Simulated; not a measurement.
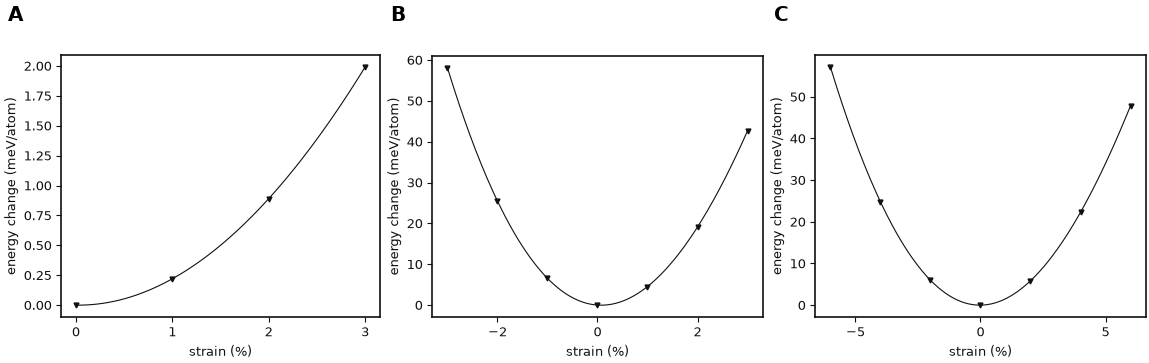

Each panel shows the energy change against strain for one of these solids: CdTe, P6_3mc (No. 186), 36.3 Å³/atom, strain kind biaxial ab; GaSb, P6_3mc (No. 186), 30.0 Å³/atom, strain kind shear ca; Ru, P6_3/mmc (No. 194), 13.8 Å³/atom, strain kind biaxial ab.

How it was computed, with an electronic-structure code: energy, stress and cell of a relaxed crystal along a series of strains, atoms and what the cell freedom names relaxed within the symmetry; stress is positive in compression; plane waves with PAW datasets, Γ-centred k mesh; energies extrapolated to zero smearing. Level: PBE, no spin polarisation.

Question: Which panel belongs to which solid?

Answer: A is GaSb (energy change from 0.00 meV/atom to 1.99 meV/atom); B is Ru (energy change from 0.00 meV/atom to 58.08 meV/atom); C is CdTe (energy change from 0.00 meV/atom to 57.13 meV/atom).

For CdTe, limits of the calculation: a crossing between the sampled k points may be missed; coarse k mesh.

For GaSb, limits of the calculation: a crossing between the sampled k points may be missed; the gap is small or closes, and spin-orbit coupling could change it.

For Ru, limits of the calculation: given cell holds a small stress on this mesh.

Wall-clock times: PBE single point (3 runs, 2 to 4 atoms), 8 to 40 s each; PBE cell relaxation (12 runs, 2 to 4 atoms), 39 to 62 s each; PBE relaxation (3 runs, 4 atoms), 6.6 to 7.8 min each. They ran on one thread of Arm Neoverse V1 or Arm Neoverse V2. The times give a sense of scale, and aren't a controlled comparison. The hosts were shared, so the times are rough. The program was a development build.
